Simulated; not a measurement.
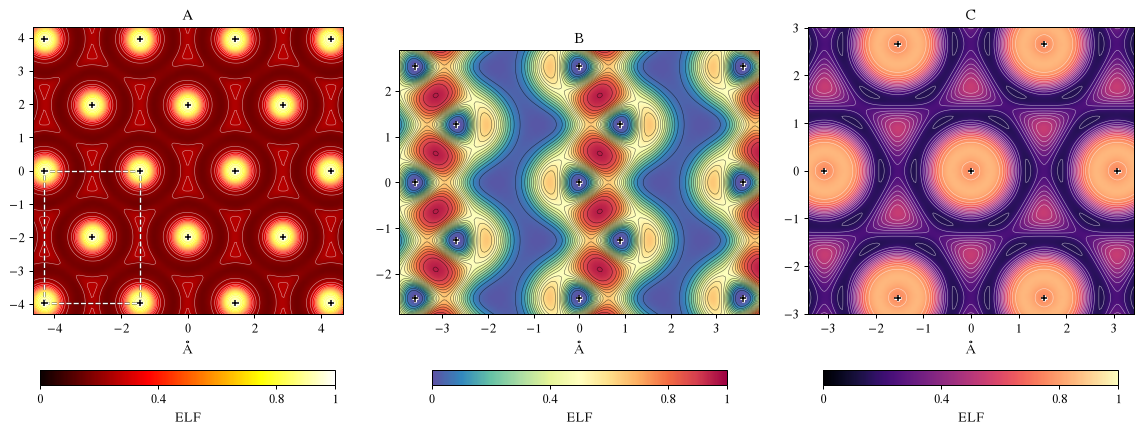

The electron localisation function of 3 systems, each on a plane through atoms (crosses mark nuclei in the plane).

These are results of Kohn-Sham DFT of a periodic cell, HSE06, built-in PAW, not measurements.

System 1: Hf, the (111) plane of the conventional cell. Space group Fm-3m; computed pressure about 13 GPa in this cell.

```cif
data_structure
_symmetry_space_group_name_H-M 'P 1'
_symmetry_Int_Tables_number 1
_cell_length_a 4.3494
_cell_length_b 4.3494
_cell_length_c 4.3494
_cell_angle_alpha 90.000
_cell_angle_beta 90.000
_cell_angle_gamma 90.000
_cell_volume 82.28
loop_
_atom_site_label
_atom_site_type_symbol
_atom_site_fract_x
_atom_site_fract_y
_atom_site_fract_z
_atom_site_occupancy
Hf1 Hf 0.00000 0.00000 0.00000 1
Hf2 Hf 0.50000 0.50000 0.00000 1
Hf3 Hf 0.50000 0.00000 0.50000 1
Hf4 Hf 0.00000 0.50000 0.50000 1
```

System 2: Cu, the (101̄) plane of the conventional cell. Space group I4/mmm; a cell that goes back to a database of computed crystals (as listed there, or changed since), not necessarily the ambient phase; computed pressure about 11 GPa in this cell.

```yaml
crystal:
  lattice:
    - [2.86622, 0.00000, 0.00000]
    - [0.00000, 2.86622, 0.00000]
    - [0.00000, 0.00000, 2.73369]
  atoms:
    - { symbol: Cu, position: [0.00000, 0.00000, 0.00000] }
    - { symbol: Cu, position: [0.50000, 0.50000, 0.50000] }
```

System 3: C, the (011) plane of the conventional cell. Space group Fd-3m; computed pressure about −17 GPa in this cell.

**Which map belongs to which system?**

Panel A is system 2, Cu: the plane holds Cu. Cu–Cu (2.44 Å): the ELF is about 0.20 at the midpoint: no localised pair shows between them. Panel B is system 3, C: the plane holds C. C–C (1.55 Å): the ELF peaks at about 0.95 between the atoms, as expected for a covalent bond. Panel C is system 1, Hf: the plane holds Hf. Hf–Hf (3.08 Å): the ELF is about 0.25 at the midpoint; no shared electron pair shows on this line.

Cost: 3 timed runs behind this (HSE06 single point) took 13 to 16 s of wall time each, on one NVIDIA H100 GPU, with 2 threads of AMD EPYC 7R13 (Zen 3). The hosts were shared, and the program was a development build.
